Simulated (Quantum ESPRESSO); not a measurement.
# Al2O3 (P-3m1) in Quantum ESPRESSO: a series of runs

The runs below take Al2O3 through single point, equation of state, with LDA.

Program: Quantum ESPRESSO 7.5. These are calculated values, not measurements. Logs are shortened: lines on timing, memory, paths and dates and some standing lists are left out, and cuts for length are marked.

## Step 1: The crystal as given

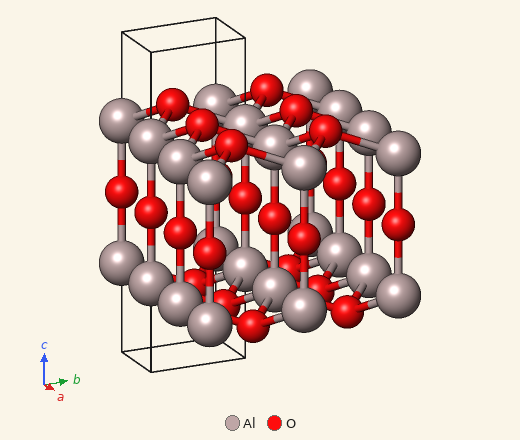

The structure, seen slightly off an axis (aluminium light grey, oxygen red).

Measurements of this composition are mostly on another form, of space group No. 167.

## Step 2: Single point, LDA, 11.23 Å³/atom

Contents of pw.in:

```
&CONTROL
  calculation = 'scf'
  prefix = 'pwscf'
  outdir = './tmp'
  pseudo_dir = './pseudo'
  tprnfor = .true.
  tstress = .true.
  disk_io = 'nowf'
/
&SYSTEM
  ibrav = 0
  nat = 5
  ntyp = 2
  ecutwfc = 45
  ecutrho = 360
  nbnd = 19
  occupations = 'smearing'
  smearing = 'fd'
  degauss = 0.00367493
/
&ELECTRONS
  conv_thr = 1d-09
  electron_maxstep = 120
  mixing_beta = 0.5
/
ATOMIC_SPECIES
Al    26.9815 al_lda_v1.uspp.F.UPF
O     15.9990 o_lda_v1.2.uspp.F.UPF
CELL_PARAMETERS angstrom
   2.9558839834    0.0000000000    0.0000000000
  -1.4779419917    2.5598706203    0.0000000000
   0.0000000000    0.0000000000    7.4200082063
ATOMIC_POSITIONS crystal
Al     0.0000000000    0.0000000000    0.7220490000
Al     0.0000000000    0.0000000000    0.2779510000
O      0.0000000000    0.0000000000    0.5000000000
O      0.6666666667    0.3333333333    0.8005460000
O      0.3333333333    0.6666666667    0.1994540000
K_POINTS automatic
10 10 4 0 0 0
```

Potentials or basis: GBRV 1.5 LDA.

On the command line:

```bash
OMP_NUM_THREADS=1 mpirun -n 2 pw.x -nk 2 -in pw.in > pw.out
```

pw.out:

```text
This program is part of the open-source Quantum ESPRESSO suite
     for quantum simulation of materials; please cite
[... 13 lines left out ...]
     --------------------
     sticks:   dense  smooth     PW     G-vecs:    dense   smooth      PW
     Sum         769     379    121                43669    15461    2625

     Using Slab Decomposition

     bravais-lattice index     =            0
     lattice parameter (alat)  =       5.5858  a.u.
     unit-cell volume          =     378.8841 (a.u.)^3
     number of atoms/cell      =            5
     number of atomic types    =            2
     number of electrons       =        24.00
     number of Kohn-Sham states=           19
     kinetic-energy cutoff     =      45.0000  Ry
     charge density cutoff     =     360.0000  Ry
     scf convergence threshold =      1.0E-09
     mixing beta               =       0.5000
     number of iterations used =            8  plain     mixing
     Exchange-correlation= SLA  PZ   NOGX NOGC
                           (   1   1   0   0   0   0   0)

     celldm(1)=   5.585811  celldm(2)=   0.000000  celldm(3)=   0.000000
     celldm(4)=   0.000000  celldm(5)=   0.000000  celldm(6)=   0.000000

     crystal axes: (cart. coord. in units of alat)
               a(1) = (   1.000000   0.000000   0.000000 )
               a(2) = (  -0.500000   0.866025   0.000000 )
               a(3) = (   0.000000   0.000000   2.510250 )

     reciprocal axes: (cart. coord. in units 2 pi/alat)
               b(1) = (  1.000000  0.577350 -0.000000 )
               b(2) = (  0.000000  1.154701  0.000000 )
               b(3) = (  0.000000 -0.000000  0.398367 )

     PseudoPot. # 1 for Al read from file:
     al_lda_v1.uspp.F.UPF
     Pseudo is Ultrasoft + core correction, Zval =  3.0
     Generated by new atomic code, or converted to UPF format
     Using radial grid of  893 points,  3 beta functions with:
                l(1) =   0
                l(2) =   1
                l(3) =   2
     Q(r) pseudized with  8 coefficients,  rinner =    0.900   0.900   0.900
                                                       0.900   0.900

     PseudoPot. # 2 for O  read from file:
     o_lda_v1.2.uspp.F.UPF
     Pseudo is Ultrasoft + core correction, Zval =  6.0
     Generated by new atomic code, or converted to UPF format
     Using radial grid of  737 points,  5 beta functions with:
                l(1) =   0
                l(2) =   0
                l(3) =   1
                l(4) =   1
                l(5) =   2
     Q(r) pseudized with  8 coefficients,  rinner =    0.900   0.900   0.900
                                                       0.900   0.900

     atomic species   valence    mass     pseudopotential
     Al                3.00    26.98150     Al( 1.00)
     O                 6.00    15.99900     O ( 1.00)

     12 Sym. Ops., with inversion, found

   Cartesian axes

     site n.     atom                  positions (alat units)
         1        Al     tau(   1) = (   0.0000000   0.0000000   1.8125236  )
         2        Al     tau(   2) = (   0.0000000   0.0000000   0.6977265  )
         3        O      tau(   3) = (   0.0000000   0.0000000   1.2551251  )
         4        O      tau(   4) = (   0.5000000   0.2886751   2.0095707  )
         5        O      tau(   5) = (  -0.0000000   0.5773503   0.5006794  )

     number of k points=    50  Fermi-Dirac smearing, width (Ry)=  0.0037
                       cart. coord. in units 2pi/alat
        k(    1) = (   0.0000000   0.0000000   0.0000000), wk =   0.0050000
        k(    2) = (   0.0000000   0.0000000   0.0995917), wk =   0.0100000
        k(    3) = (   0.0000000   0.0000000  -0.1991833), wk =   0.0050000
        k(    4) = (   0.0000000   0.1154701   0.0000000), wk =   0.0300000
        k(    5) = (   0.0000000   0.1154701   0.0995917), wk =   0.0300000
        k(    6) = (   0.0000000   0.1154701  -0.1991833), wk =   0.0300000
[... 42 lines left out ...]
        k(   49) = (  -0.1000000   0.5196152  -0.0995917), wk =   0.0600000
        k(   50) = (  -0.2000000   0.4618802  -0.0995917), wk =   0.0600000

     Dense  grid:    43669 G-vectors     FFT dimensions: (  36,  36,  90)

     Smooth grid:    15461 G-vectors     FFT dimensions: (  24,  24,  60)

     Initial potential from superposition of free atoms

     starting charge      23.9956, renormalised to      24.0000
     Starting wfcs are   20 randomized atomic wfcs

     Self-consistent Calculation

     iteration #  1     ecut=    45.00 Ry     beta= 0.50
     Davidson diagonalization with overlap
     ethr =  1.00E-02,  avg # of iterations =  4.5

     total energy              =    -110.32990954 Ry
     estimated scf accuracy    <       1.37155234 Ry

     iteration #  2     ecut=    45.00 Ry     beta= 0.50
     Davidson diagonalization with overlap
     ethr =  5.71E-03,  avg # of iterations =  2.1

     total energy              =    -110.71320369 Ry
     estimated scf accuracy    <       0.21962583 Ry

     iteration #  3     ecut=    45.00 Ry     beta= 0.50
     Davidson diagonalization with overlap
     ethr =  9.15E-04,  avg # of iterations =  2.8
[... 43 lines left out ...]
     total energy              =    -110.74564665 Ry
     estimated scf accuracy    <       0.00000001 Ry

     iteration # 10     ecut=    45.00 Ry     beta= 0.50
     Davidson diagonalization with overlap
     ethr =  5.69E-11,  avg # of iterations =  2.0

     total energy              =    -110.74564665 Ry
     estimated scf accuracy    <          1.5E-09 Ry

     iteration # 11     ecut=    45.00 Ry     beta= 0.50
     Davidson diagonalization with overlap
     ethr =  6.13E-12,  avg # of iterations =  2.0

     End of self-consistent calculation

          k = 0.0000 0.0000 0.0000 (  1895 PWs)   bands (ev):

   -14.4786 -14.2262 -11.6006  -0.9223   0.4331   1.4007   1.4007   1.4163
     1.4163   2.7945   5.1385   5.1385   7.7914   9.8636  12.7148  15.8407
    15.9415  17.4755  17.4756

          k = 0.0000 0.0000 0.0996 (  1902 PWs)   bands (ev):

   -14.4457 -14.2650 -11.5917  -1.0912   0.8338   1.3969   1.3969   1.4202
     1.4202   2.4771   5.1382   5.1382   8.1030   9.5387  13.0131  14.7888
    17.0991  17.4023  17.4023

          k = 0.0000 0.0000-0.1992 (  1914 PWs)   bands (ev):

   -14.3797 -14.3367 -11.5829  -1.2198   1.3940   1.3940   1.4231   1.4231
     1.4268   1.9327   5.1380   5.1380   8.7153   8.9200  13.5149  14.0662
    17.3493  17.3495  18.0280
[... 61 lines left out ...]
          k = 0.0000 0.4619 0.0996 (  1928 PWs)   bands (ev):

   -13.4555 -13.4178 -11.1393  -2.2195  -1.7684   0.4415   0.7344   0.8228
     1.3718   2.1220   3.2925   4.6565  10.2536  11.1241  13.0873  14.2514
    15.6540  16.2050  16.6984

          k = 0.0000 0.4619-0.1992 (  1926 PWs)   bands (ev):

   -13.4514 -13.4217 -11.1400  -2.2358  -1.7247   0.4515   0.7673   0.7887
     1.2832   2.0605   3.4306   4.6586  10.4005  10.9653  12.7493  14.6930
    15.3928  16.2047  16.9006

          k = 0.0000-0.5774 0.0000 (  1940 PWs)   bands (ev):

   -13.3310 -13.3117 -11.0950  -2.4055  -2.1340   0.5519   0.6560   0.7815
     1.4604   1.9655   3.2747   4.6057   9.7307  11.5256  13.5386  14.3786
    15.0053  16.0613  16.2903

          k = 0.0000-0.5774 0.0996 (  1932 PWs)   bands (ev):

   -13.3369 -13.3054 -11.0957  -2.4669  -2.0571   0.5717   0.6732   0.7631
     1.4676   1.8686   3.3216   4.6080   9.9281  11.2258  13.6167  14.0148
    15.4788  16.0026  16.4949

          k = 0.0000-0.5774-0.1992 (  1944 PWs)   bands (ev):

   -13.3411 -13.3008 -11.0963  -2.5113  -1.9967   0.5839   0.7070   0.7280
     1.5567   1.6970   3.3689   4.6102  10.2585  10.8112  13.5679  13.9258
    15.8407  15.9211  16.6980

          k = 0.1000 0.1732 0.0000 (  1914 PWs)   bands (ev):

   -14.2162 -13.9972 -11.4630  -0.8678   0.2144   0.5854   0.6970   1.1593
     1.1844   2.8005   4.3188   4.9600   9.2146  10.7761  12.6276  14.7497
    16.2253  16.7404  17.4196

          k = 0.1000 0.1732 0.0996 (  1912 PWs)   bands (ev):

   -14.1870 -14.0308 -11.4566  -0.9223   0.2195   0.3959   1.0483   1.1721
     1.2059   2.5815   4.3811   4.9581   9.3743  10.5211  12.8548  14.4323
    16.3119  16.6724  17.8746

          k = 0.1000 0.1732-0.1992 (  1926 PWs)   bands (ev):
[... 143 lines left out ...]
          k = 0.0000 0.3464-0.0996 (  1933 PWs)   bands (ev):

   -13.7764 -13.6594 -11.2630  -1.4852  -1.0652   0.2337   0.9075   0.9758
     0.9988   2.4713   3.7009   4.7863  10.3112  11.1415  12.4863  14.3148
    15.6215  16.6332  17.2293

          k = 0.0000 0.4619-0.0996 (  1928 PWs)   bands (ev):

   -13.4747 -13.3975 -11.1412  -2.1787  -1.7994   0.5819   0.7368   0.8202
     1.0496   2.1890   3.4468   4.6568  10.0723  11.3721  12.7225  14.6867
    15.3990  16.0295  16.7327

          k =-0.1000 0.2887-0.0996 (  1925 PWs)   bands (ev):

   -13.8952 -13.7680 -11.3156  -1.1692  -0.6346   0.1390   0.7735   0.9068
     1.1456   2.5405   3.8914   4.7395  10.3573  11.1192  12.5202  14.2348
    15.7247  16.7672  17.6055

          k =-0.1000 0.4041-0.0996 (  1934 PWs)   bands (ev):

   -13.5737 -13.4832 -11.1767  -1.8251  -1.4462   0.3549   0.5464   0.7549
     1.0752   2.3412   3.5637   4.5385  10.5591  11.6002  12.3834  14.7135
    15.3933  16.2729  17.0618

          k =-0.1000 0.5196-0.0996 (  1942 PWs)   bands (ev):

   -13.3503 -13.2998 -11.0935  -2.2923  -1.9116   0.2712   0.4384   0.8524
     1.2902   2.0105   3.4024   4.4259  10.2892  11.5458  13.2133  14.5909
    15.3735  15.9238  16.6205

          k =-0.2000 0.4619-0.0996 (  1942 PWs)   bands (ev):

   -13.3579 -13.3053 -11.0890  -1.9287  -1.5791  -0.2474  -0.0996   1.0181
     1.1816   2.1374   3.4980   4.0839  11.2024  11.8993  12.7288  15.0913
    15.5225  15.9046  16.7566

     the Fermi energy is     6.6393 ev

!    total energy              =    -110.74564665 Ry
     estimated scf accuracy    <          2.2E-11 Ry
     smearing contrib. (-TS)   =      -0.00000000 Ry
     internal energy E=F+TS    =    -110.74564665 Ry

     The total energy is F=E-TS. E is the sum of the following terms:
     one-electron contribution =     -41.92591303 Ry
     hartree contribution      =      35.26901501 Ry
     xc contribution           =     -30.61730478 Ry
     ewald contribution        =     -73.47144385 Ry

     convergence has been achieved in  11 iterations

     Forces acting on atoms (cartesian axes, Ry/au):

     atom    1 type  1   force =     0.00000000    0.00000000    0.01963872
     atom    2 type  1   force =    -0.00000000    0.00000000   -0.01963872
     atom    3 type  2   force =     0.00000000   -0.00000000    0.00000000
     atom    4 type  2   force =    -0.00000000   -0.00000000    0.00501766
     atom    5 type  2   force =     0.00000000   -0.00000000   -0.00501766

     Total force =     0.028666     Total SCF correction =     0.000002

     Computing stress (Cartesian axis) and pressure

          total   stress  (Ry/bohr**3)                   (kbar)     P=       33.44
   0.00014133  -0.00000000   0.00000000           20.79       -0.00        0.00
   0.00000000   0.00014133   0.00000000            0.00       20.79        0.00
   0.00000000   0.00000000   0.00039935            0.00        0.00       58.75

=------------------------------------------------------------------------------=
   JOB DONE.
=------------------------------------------------------------------------------=
```

Run time: 20 s. Hardware: 2 MPI ranks of Intel Xeon Platinum 8259CL at 2.50GHz (Skylake/Cascade Lake), shared host; peak memory 0.24 GiB.

Results:

| Property | Result |
| --- | --- |
| Free energy | -1506.7713 eV |
| Pressure | 3.3 GPa |
| Largest force | 0.505 eV/Å |
| Band gap on the k mesh | 2.65 eV, direct |

## Step 3: Single point, LDA, 11.47 Å³/atom

pw.in, as its differences from that of step 2:

```diff
@@ -29,5 +29,5 @@
 CELL_PARAMETERS angstrom
-   2.9558839834    0.0000000000    0.0000000000
-  -1.4779419917    2.5598706203    0.0000000000
-   0.0000000000    0.0000000000    7.4200082063
+   2.9767007536    0.0000000000    0.0000000000
+  -1.4883503768    2.5778984721    0.0000000000
+   0.0000000000    0.0000000000    7.4722635069
 ATOMIC_POSITIONS crystal
```

Potentials or basis: GBRV 1.5 LDA.

On the command line:

```bash
OMP_NUM_THREADS=1 mpirun -n 2 pw.x -nk 2 -in pw.in > pw.out
```

Run time: 17 s. Hardware: 2 MPI ranks of Intel Xeon Platinum 8259CL at 2.50GHz (Skylake/Cascade Lake), shared host; peak memory 0.24 GiB.

Results (log left out):

| Property | Result |
| --- | --- |
| Free energy | -1506.7823 eV |
| Pressure | -0.6 GPa |
| Largest force | 0.282 eV/Å |
| Band gap on the k mesh | 2.50 eV, direct |

## Step 4: Single point, LDA, 11.71 Å³/atom

pw.in, as its differences from that of step 3:

```diff
@@ -29,5 +29,5 @@
 CELL_PARAMETERS angstrom
-   2.9767007536    0.0000000000    0.0000000000
-  -1.4883503768    2.5778984721    0.0000000000
-   0.0000000000    0.0000000000    7.4722635069
+   2.9972303731    0.0000000000    0.0000000000
+  -1.4986151865    2.5956776441    0.0000000000
+   0.0000000000    0.0000000000    7.5237979872
 ATOMIC_POSITIONS crystal
```

On the command line:

```bash
OMP_NUM_THREADS=1 mpirun -n 2 pw.x -nk 2 -in pw.in > pw.out
```

Wall time 17 s (2 MPI ranks of Intel Xeon Platinum 8259CL at 2.50GHz (Skylake/Cascade Lake), shared host); peak memory 0.24 GiB.

The run converged. Its results:

| Item | Value |
| --- | --- |
| Free energy | -1506.7657 eV |
| Pressure | -4.1 GPa |
| Largest force | 0.237 eV/Å |
| Band gap on the k mesh | 2.35 eV, direct |

## Step 5: Single point, LDA, 11.95 Å³/atom

pw.in, as its differences from that of step 4:

```diff
@@ -29,5 +29,5 @@
 CELL_PARAMETERS angstrom
-   2.9972303731    0.0000000000    0.0000000000
-  -1.4986151865    2.5956776441    0.0000000000
-   0.0000000000    0.0000000000    7.5237979872
+   3.0174825440    0.0000000000    0.0000000000
+  -1.5087412720    2.6132165386    0.0000000000
+   0.0000000000    0.0000000000    7.5746360022
 ATOMIC_POSITIONS crystal
```

On the command line:

```bash
OMP_NUM_THREADS=1 mpirun -n 2 pw.x -nk 2 -in pw.in > pw.out
```

Wall time 18 s (2 MPI ranks of Intel Xeon Platinum 8259CL at 2.50GHz (Skylake/Cascade Lake), shared host); peak memory 0.28 GiB.

It converged, with:

```
Free energy            : -1506.7241 eV
Pressure               : -7.3 GPa
Largest force          : 0.399 eV/Å
Band gap on the k mesh : 2.21 eV, direct
```

## Step 6: Single point, LDA, 12.18 Å³/atom

pw.in, as its differences from that of step 5:

```diff
@@ -29,5 +29,5 @@
 CELL_PARAMETERS angstrom
-   3.0174825440    0.0000000000    0.0000000000
-  -1.5087412720    2.6132165386    0.0000000000
-   0.0000000000    0.0000000000    7.5746360022
+   3.0374664545    0.0000000000    0.0000000000
+  -1.5187332272    2.6305231128    0.0000000000
+   0.0000000000    0.0000000000    7.6248006165
 ATOMIC_POSITIONS crystal
```

Potentials or basis: GBRV 1.5 LDA.

On the command line:

```bash
OMP_NUM_THREADS=1 mpirun -n 2 pw.x -nk 2 -in pw.in > pw.out
```

Run time: 18 s. Hardware: 2 MPI ranks of Intel Xeon Platinum 8259CL at 2.50GHz (Skylake/Cascade Lake), shared host; peak memory 0.28 GiB.

The run converged. Its results:

```yaml
Free_energy: -1506.6601 eV
Pressure: -10.1 GPa
Largest_force: 0.548 eV/Å
Band_gap_on_the_k_mesh: 2.07 eV, direct
```

## Step 7: Single point, LDA, 12.42 Å³/atom

pw.in, as its differences from that of step 6:

```diff
@@ -29,5 +29,5 @@
 CELL_PARAMETERS angstrom
-   3.0374664545    0.0000000000    0.0000000000
-  -1.5187332272    2.6305231128    0.0000000000
-   0.0000000000    0.0000000000    7.6248006165
+   3.0571908153    0.0000000000    0.0000000000
+  -1.5285954077    2.6476049103    0.0000000000
+   0.0000000000    0.0000000000    7.6743136961
 ATOMIC_POSITIONS crystal
```

On the command line:

```bash
OMP_NUM_THREADS=1 mpirun -n 2 pw.x -nk 2 -in pw.in > pw.out
```

It took 18 s on 2 MPI ranks of Intel Xeon Platinum 8259CL at 2.50GHz (Skylake/Cascade Lake), shared host; peak memory 0.28 GiB.

The run converged. Its results:

```
Free energy            : -1506.5759 eV
Pressure               : -12.7 GPa
Largest force          : 0.685 eV/Å
Band gap on the k mesh : 1.93 eV, direct
```

## Step 8: Single point, LDA, 12.66 Å³/atom

pw.in, as its differences from that of step 7:

```diff
@@ -29,5 +29,5 @@
 CELL_PARAMETERS angstrom
-   3.0571908153    0.0000000000    0.0000000000
-  -1.5285954077    2.6476049103    0.0000000000
-   0.0000000000    0.0000000000    7.6743136961
+   3.0766638933    0.0000000000    0.0000000000
+  -1.5383319466    2.6644690905    0.0000000000
+   0.0000000000    0.0000000000    7.7231959930
 ATOMIC_POSITIONS crystal
```

On the command line:

```bash
OMP_NUM_THREADS=1 mpirun -n 2 pw.x -nk 2 -in pw.in > pw.out
```

Wall time 17 s (2 MPI ranks of Intel Xeon Platinum 8259CL at 2.50GHz (Skylake/Cascade Lake), shared host); peak memory 0.28 GiB.

It converged, with:

| Property | Result |
| --- | --- |
| Free energy | -1506.4735 eV |
| Pressure | -15.0 GPa |
| Largest force | 0.812 eV/Å |
| Band gap on the k mesh | 1.80 eV, direct |

## Step 9: Equation of state, LDA

Potentials or basis: GBRV 1.5 LDA.

No new run: the results of the series are fitted here.

What came out:

```
Equilibrium volume                        : 11.44 Å³/atom
Bulk modulus at fixed shape and positions : 180 GPa
Pressure derivative of the bulk modulus   : 4.1
```

Energy against volume, from the lowest point:
```tsv
volume (Å³/atom)	energy (meV/atom)
11.229	2.21
11.468	0.00
11.707	3.32
11.946	11.64
12.185	24.45
12.424	41.29
12.662	61.77
```

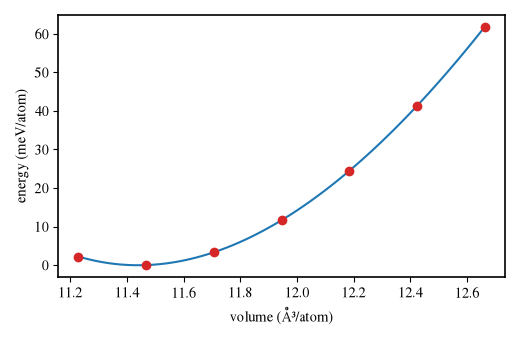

The points and the Birch-Murnaghan fit.

Caveat: the cell was scaled at fixed shape and fractional positions, which overstates the stiffness of a crystal with free parameters, most of all of layers and chains.

## Step 10: For comparison

An earlier run on the cell as given: functional PBE; potentials or basis SSSP 1.3 efficiency PBE; cutoff 748 eV; density cutoff 5987 eV; k mesh 10 × 10 × 4; occupations fermi-dirac, width 0.05 eV; no spin polarisation.

* Pressure: 0.1 GPa
* Largest force: 0.057 eV/Å
* Band gap on the k mesh: 2.31 eV, direct
